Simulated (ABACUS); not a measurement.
**BAs: 7 runs along one coordinate**

System: BAs (2 atoms in the cell).
Method: Kohn-Sham DFT of a periodic cell, PBE, PseudoDojo NC SR 0.4.1 PBE standard, no spin polarisation (ABACUS 3.10.1).

The 7 runs differ only in the geometry, by an even scaling of the cell at fixed fractional positions. The structure derives from an entry of the Crystallography Open Database.

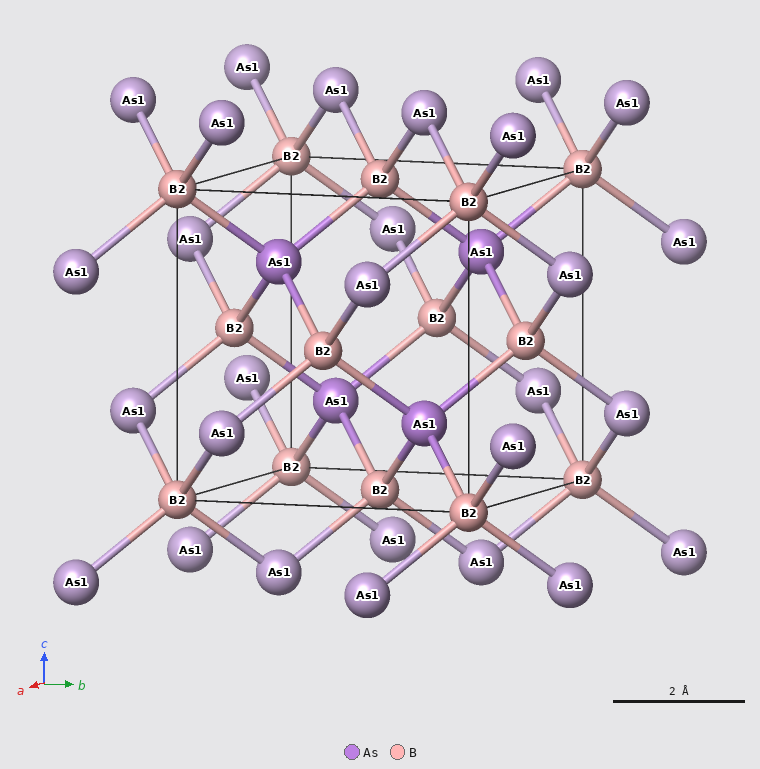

Figure 1. The structure of run 4 (ball-and-stick view of the cell 4 times as large as that of the calculation, set on its symmetry axes, seen slightly off an axis; neighbours outside the cell are drawn fainter; atoms are numbered from 1 in the order of the input).

**Input file of run 4**
```
INPUT_PARAMETERS
suffix              BAs
calculation         scf
basis_type          lcao
pseudo_dir          ./
orbital_dir         ./
symmetry            1
dft_functional      pbe
ecutwfc             100
pseudo_rcut         10
nspin               1
nbands              13
ks_solver           genelpa
smearing_method     fd
smearing_sigma      0.00367493
scf_thr             1e-07
scf_nmax            100
mixing_type         broyden
mixing_beta         0.7
cal_force           1
cal_stress          1
out_mul             1
```

**File STRU of run 4**
```
ATOMIC_SPECIES
As 74.9216 As.upf
B 10.8100 B.upf

NUMERICAL_ORBITAL
As_confined-atom_7au_2s2p2d.orb
B_confined-atom_7au_2s2p1d.orb

LATTICE_CONSTANT
1.8897261246

LATTICE_VECTORS
0.0000000000 2.3885000000 2.3885000000
2.3885000000 0.0000000000 2.3885000000
2.3885000000 2.3885000000 0.0000000000

ATOMIC_POSITIONS
Direct

As
0.0
1
0.7500000000 0.7500000000 0.7500000000 1 1 1

B
0.0
1
0.0000000000 0.0000000000 0.0000000000 1 1 1
```

**File KPT of run 4**
```
K_POINTS
0
Gamma
10 10 10 0 0 0
```

Command:
```bash
OMP_NUM_THREADS=1 mpirun -np 4 abacus > log
```

Lattice vectors (Å) and fractional positions of run 4:
```
   0.000000    2.388500    2.388500
   2.388500    0.000000    2.388500
   2.388500    2.388500    0.000000
As  0.750000  0.750000  0.750000
B   0.000000  0.000000  0.000000
```

Run 2 differs from it as follows:
```diff
-0.0000000000 2.3885000000 2.3885000000
-2.3885000000 0.0000000000 2.3885000000
-2.3885000000 2.3885000000 0.0000000000
+0.0000000000 2.3562190158 2.3562190158
+2.3562190158 0.0000000000 2.3562190158
+2.3562190158 2.3562190158 0.0000000000
```

**Results, with one run withheld**

| run | volume per atom (Å³) | free energy per atom, from the lowest run given (meV) | pressure (GPa) | gap on the mesh (eV) |
| --- | --- | --- | --- | --- |
| 1 | 12.809 | 63.08 | 16.10 | 1.19 |
| 2 | 13.081 | ? | ? | ? |
| 3 | 13.354 | 21.31 | 8.73 | 1.23 |
| 4 | 13.626 | 9.13 | 5.55 | 1.24 |
| 5 | 13.899 | 2.16 | 2.66 | 1.26 |
| 6 | 14.171 | 0.00 | 0.04 | 1.28 |
| 7 | 14.444 | 1.94 | −2.34 | 1.29 |

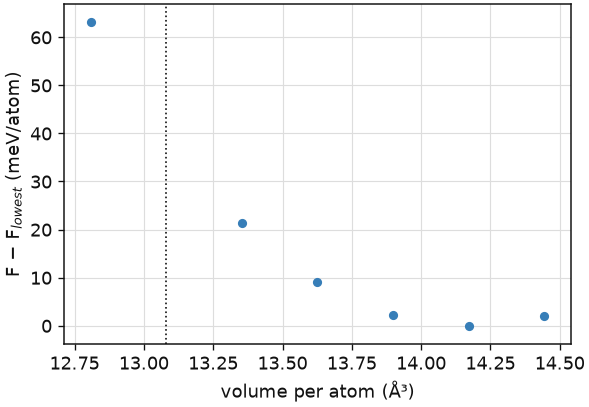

Figure 2. Free energy per atom of the runs given; the dotted line marks run 2.

Estimate the energy of run 2 from the others.

A cubic polynomial in V^(−2/3) (the Birch–Murnaghan form), fitted to the 6 runs given, misses them by at most 0.06 meV per atom. With x = V^(−2/3) − 0.17466 Å⁻², it reads F = 6.7968 + 3493.4 x + 4.438e+05 x² − 2.3428e+05 x³ (meV per atom). At run 2 it gives 39.10 meV per atom, and the run itself gives 39.01. The slope of the fit gives a pressure −dF/dV of 12.24 GPa there, and the run prints 12.24 GPa. The fit has its minimum at 14.175 Å³ per atom, where V d²F/dV² gives 131 GPa: the bulk modulus at this level, since symmetry fixes the shape and the positions. The gap on the mesh goes, without turning, from 1.19 eV in run 1 to 1.29 eV in run 7; run 2 has 1.21 eV. These are gaps of this functional on this mesh, which can miss the band edges; they aren't the measured gap.

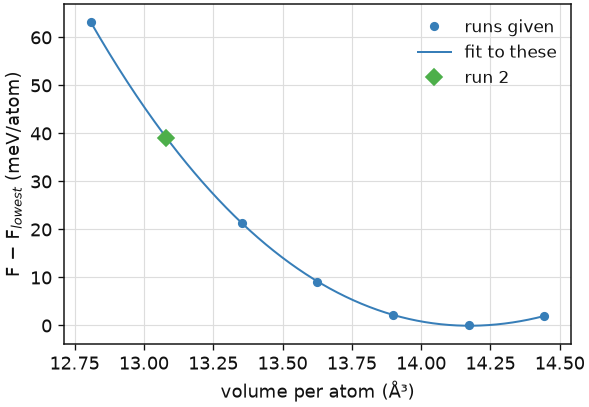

Figure 3. The fit and the withheld run.

**Some lines of the output (run 2)**
```
[...]
                             Volume (A^3) = 26.1623
 E_Fermi        0.8768287694         11.9298674348
 E_Fermi        0.9214753958         12.5373159495
 E_Fermi        0.9198942406         12.5158032292
 E_Fermi        0.9245042938         12.5785262216
 E_Fermi        0.9246780147         12.5808898154
 E_Fermi        0.9247380480         12.5817066104
 E_Fermi        0.9247526963         12.5819059099
 E_KS(sigma->0) -217.9980314333      -2966.0153802763
 E_Fermi        0.9247502789         12.5818730205
 final etot is -2966.0153803 eV
 EFERMI = 12.581873021 eV
 TOTAL-PRESSURE: 122.384427 KBAR
 !FINAL_ETOT_IS -2966.0153803087528104 eV
```

Notes: Points of doubt noted for this run: home made orbitals.

Wall-clock times with 2 atoms in the input: PBE single point, 3.5 s; PBE equation of state (6 runs), 3.3 to 4 s each. They ran on 4 MPI ranks of Intel Xeon Platinum 8581C (Emerald Rapids). Each time covers all that its run computed. The hosts were shared with other jobs, which can slow a run.
